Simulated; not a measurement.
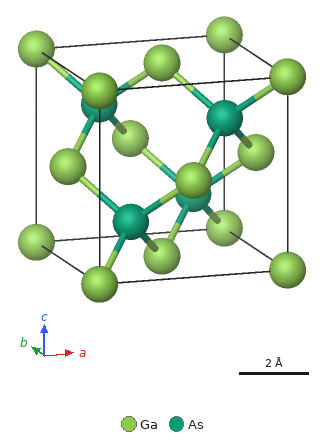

Normal modes of solid GaAs relaxed at −1 GPa, space group F-43m (No. 216), at the zone centre. Style: ball-and-stick. Shown: the conventional cell (4 times the calculation's cell), slightly off an axis. Lengths and directions refer to the drawn axes.

These are results of DFT PBE, scalar-relativistic, plane waves, PAW, not measurements.

The input:
```yaml
crystal:
  lattice:
    - [0.0, 2.8890498749, 2.8890498749]
    - [2.8890498749, 0.0, 2.8890498749]
    - [2.8890498749, 2.8890498749, 0.0]
  atoms:
    - { symbol: Ga, position: [0.0, 0.0, 0.0] }
    - { symbol: As, position: [0.75, 0.75, 0.75] }
basis:
  ecutwfc: 420
kpoints:
  mp_grid: { grid: [12, 12, 12] }
hamiltonian:
  xc: pbe
scf:
  occupations: { method: gaussian, width: 0.02 }
output:
  eigenvalues: true
phonons:
  method: dfpt
  eigenvectors: true
```

Launched with:
```bash
dft run input.yaml --threads 1 --pin off --max-ram 3072MiB --backend cpu --events-out ev --progress --plain --runs-dir out
```

Frequencies are those without the non-analytic (LO–TO) term.

**Give the spectrum at this point.**

The calculation's cell holds 2 atoms, so there are 3 optical modes, in 1 level. The optical modes span T₂. No level is unstable.

```json
{"level": "1", "symmetry": "T₂", "frequency (cm⁻¹)": "244", "activity": "infrared- and Raman-active"}
```

The modes drawn as arrows (one member of each degenerate set):

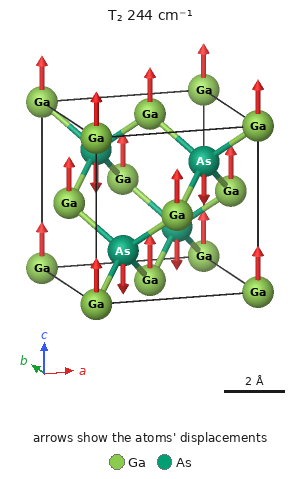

Cost: the PBE phonon run behind this needed 50 s (wall time) on one thread of Intel Xeon Platinum 8259CL (Skylake/Cascade Lake), with a peak memory of 0.79 GiB. The host was shared, so the time is rough. The program was a development build.
